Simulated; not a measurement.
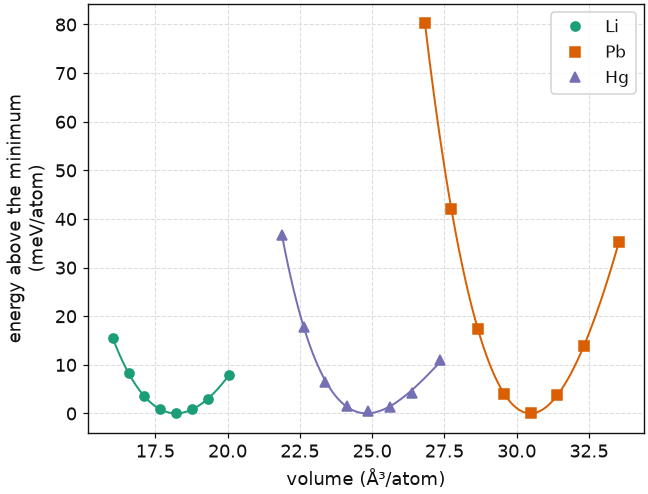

The plot gives the computed energy above the minimum against volume, with one curve for each element, for Hg, Li and Pb (all in space group Fm-3m (No. 225)).

How it was computed, with an electronic-structure code: third-order Birch-Murnaghan fit to density functional energies at scaled volumes of the given relaxed cell, shape and atoms relaxed at each volume (as far as symmetry leaves them free); energies count from the fitted minimum; plane waves with PAW datasets, Γ-centred k mesh. Level: PBE with D3(BJ), no spin polarisation.

- wave cutoff: 420 eV
- occupations: Gaussian
- smearing width: 0.1 eV

Settings that differ: Li: k mesh 18×18×18; Pb: k mesh 14×14×14; Hg: k mesh 16×16×16.

**Order the curves by fitted equilibrium volume, smallest first.**

Li 18.22, Hg 24.81, Pb 30.48 Å³/atom.

**Order the curves by fitted bulk modulus, smallest first.**

Li 15.7, Hg 20.5, Pb 45.0 GPa.

Note: pressure derivative unusual (Hg).

Wall time of the runs, where recorded: PBE+D3(BJ) single point (21 runs), 1.2 to 3.3 s each; PBE+D3(BJ) cell relaxation (3 runs), 3.5 to 6.6 s each. They ran on one thread of Arm Neoverse V1. Each time covers all that its run computed. The hosts were shared with other jobs. The program was a development build.
